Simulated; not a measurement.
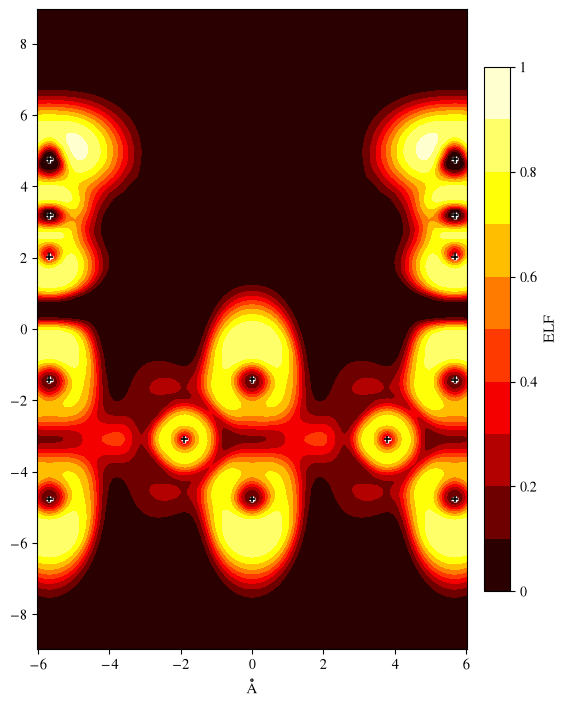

The ELF on a plane through atoms (crosses mark nuclei in the plane).

Method: DFT PBE+D3(BJ), scalar-relativistic, plane waves, PAW.

Candidates:
A. Mo4CSe8SO (slab), a = 6.57 Å, b = 6.57 Å, c = 24.19 Å, α = 90.00°, β = 90.00°, γ = 120.00°. Computed without spin polarisation.
B. MoSe2 (slab), a = 6.57 Å, b = 6.57 Å, c = 19.34 Å, α = 90.00°, β = 90.00°, γ = 120.00°. Computed without spin polarisation.

Which candidate gave the map?

Answer. Candidate A: Mo4CSe8SO on the (110) plane of the calculation cell, a cut from vacuum to vacuum, which holds Se, Mo, O, C and S. C–O (1.17 Å): the ELF peaks at about 0.85 between the atoms (inside overlapping PAW spheres, so only a guide): a multiple bond. C–S (1.57 Å): the ELF peaks at about 0.85 between the atoms (localised, covalent bonding).

Run times: of two timed runs behind this (PBE+D3(BJ) relaxation; inputs of 12 to 15 atoms), the shorter took 35 s of wall time and the longer 57 s, on 4 threads of Arm Neoverse V1 or Intel Xeon 6975P-C (Granite Rapids). The hosts were shared, and the program was a development build.
